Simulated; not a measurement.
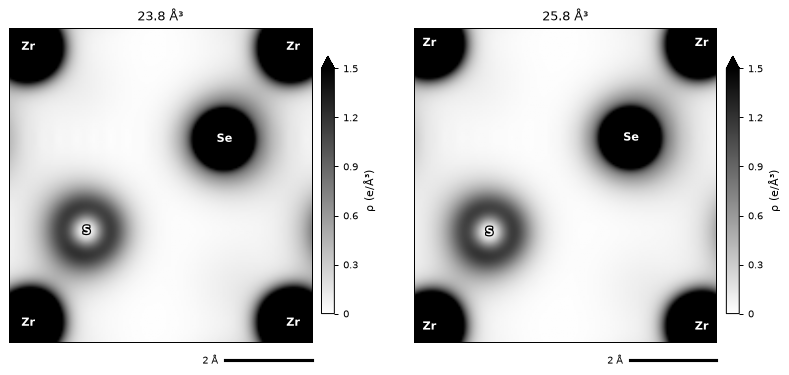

ZrSeS. The valence pseudo-density of cells scaled evenly to different volumes (given per atom above each panel), on the (110) plane of each (indices in the axes of the cell below), at one length scale and on one colour scale.

A structure from a database of computed crystals, not necessarily the ambient phase.

Method: Kohn-Sham DFT of a periodic cell, PBE, built-in PAW.

The density is the valence pseudo-density of a PAW calculation; it isn't the true density close to the nuclei.

The largest cell:

```
CELL_PARAMETERS angstrom
3.77486 0.00000 0.00000
-1.88743 3.26912 0.00000
0.00000 0.00000 6.27611
ATOMIC_POSITIONS crystal
Zr 0.00000 0.00000 0.01251
Se 0.66667 0.33333 0.75338
S 0.33333 0.66667 0.23411
```

| volume (Å³/atom) | Zr–S contact in the plane (Å) | ρ at its midpoint (e/Å³) | pressure (GPa) | gap on the mesh (eV) | 
| --- | --- | --- | --- | --- |
| 23.79 | 2.516 | 0.471 | 6.3 | 0.63 | 
| 24.80 | 2.551 | ? | ? | ? | 
| 25.82 | 2.585 | 0.422 | −1.1 | 0.73 | 

Question: Estimate the missing row, and compare with the calculation.

Answer: Over the known rows ln ρ falls by 1.59 per Å of Zr–S distance (the line through the two), which gives 0.445 e/Å³ at 2.551 Å; the calculation gives 0.445 e/Å³. For the pressure, a straight line in volume between the neighbouring rows gives 2.6 GPa; the calculation gives 2.2, lower because pressure rises ever faster on compression. For the gap on the mesh, a straight line in volume between the neighbouring rows gives 0.68 eV; the calculation gives 0.68.

Cost: 3 timed runs behind this (PBE single point; inputs of 3 atoms) took 4.8 to 4.9 s of wall time each, on one thread of Intel Xeon at 2.3 GHz. Launch command: `dft run input.yaml --threads 1 --pin off --max-ram 3584MiB --backend cpu --events-out ev --progress --plain --runs-dir out`. The hosts were shared with other jobs. The program was a development build.
